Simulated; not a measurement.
Read the following structure.

```
Ta
1.0
    22.95503    0.00000    0.00000
     0.00000    4.67053    0.00000
    -0.23757    0.00000    2.85022
Ta
14
Direct
  0.67682 0.00000 0.11788
  0.32318 0.00000 0.88212
  0.55894 0.00000 0.70596
  0.61788 0.50000 0.41192
  0.44106 0.00000 0.29404
  0.50000 0.50000 0.00000
  0.38212 0.50000 0.58808
  0.17682 0.50000 0.11788
  0.82318 0.50000 0.88212
  0.05894 0.50000 0.70596
  0.11788 0.00000 0.41192
  0.94106 0.50000 0.29404
  0.00000 0.00000 0.00000
  0.88212 0.00000 0.58808
```

### What does this file describe?

The element is tantalum. Its lattice is base-centred monoclinic, its space group C2/m (No. 12). The cell holds 14 atoms. Counting contacts within bonding distance, the coordination numbers are Ta 5 to 8 (mean 6.9). Some metal-metal contacts may not be counted. The contacts within bonding distance build Ta layers parallel to (100).

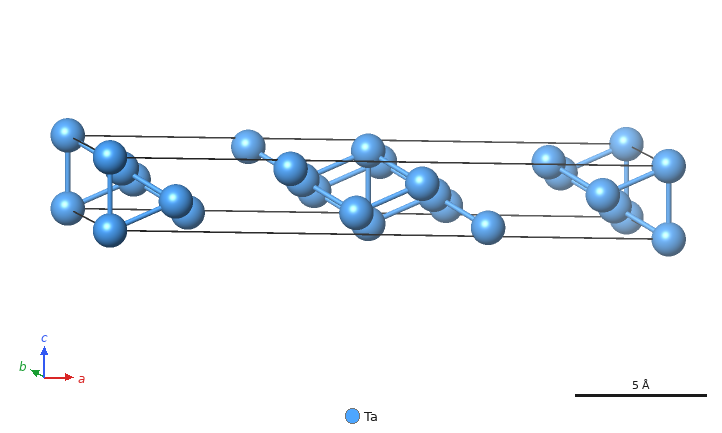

The image is a ball-and-stick drawing of a crystal, viewed slightly off an axis. The parallelepiped is the conventional unit cell. Colours: tantalum blue.

Provenance: a structure as deposited in the Crystallography Open Database. The crystal was then opened or pressed together across a cut. It was run through an electronic-structure code as a DFT input.

At this level of theory the run's own cell isn't at rest (stretched, at -6 GPa and forces up to 0.6 eV/Å), so its distances can differ from those at equilibrium, the more so the softer the solid.

The PBE single point behind this (7 atoms in its input) took 72 s on 2 threads of Arm Neoverse V2, with a peak memory of 2 GiB. Command: `dft run input.yaml --threads 2 --pin off --max-ram 5120MiB --backend cpu --events-out ev --progress --plain --runs-dir out`. The host was shared with other jobs. The program was a development build.
